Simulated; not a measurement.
# CdS (Hawleyite) (F-43m): equation of state

How stiff is CdS (Hawleyite) in PBE, and what volume does it want? The cell is scaled to several volumes.

Program: an electronic-structure code. These are calculated values, not measurements. Logs are shortened: lines on timing, memory, paths and dates and some standing lists are left out, and cuts for length are marked.

## Step 1: The structure

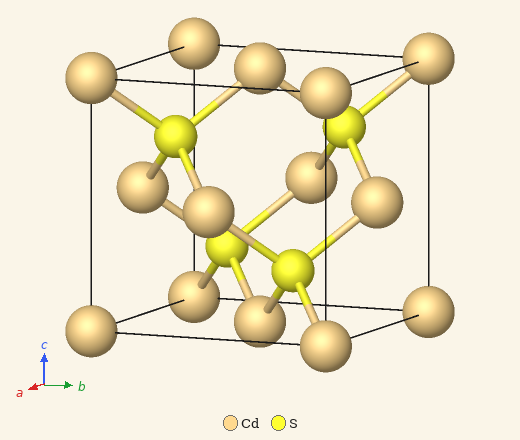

The structure, seen slightly off an axis (cadmium orange, sulfur yellow).

## Step 2: Equation of state, PBE

Potentials or basis: all-electron LAPW, scalar-relativistic.

This step only gathers the single runs of the series.

Results:

* Equilibrium volume: 26.03 Å³/atom
* Bulk modulus: 53 GPa
* Pressure derivative of the bulk modulus: 4.6

Energy against volume, from the lowest point:
```tsv
volume (Å³/atom)	energy (meV/atom)
23.319	57.57
23.815	36.85
24.312	21.24
24.808	10.19
25.304	3.25
25.800	0.00
26.296	0.07
```

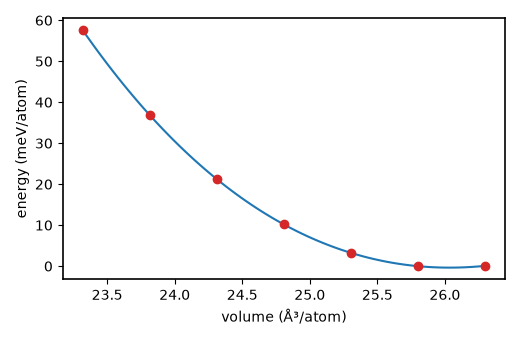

E(V) and its fit.

PBE usually gives volumes a little too large and moduli too small. Zero-point motion and thermal expansion aren't in these numbers.

Run time: the PBE equation of state behind this (2 atoms in its input) took 88 s on one thread of Arm Neoverse V2. The host was shared, and the program was a development build.
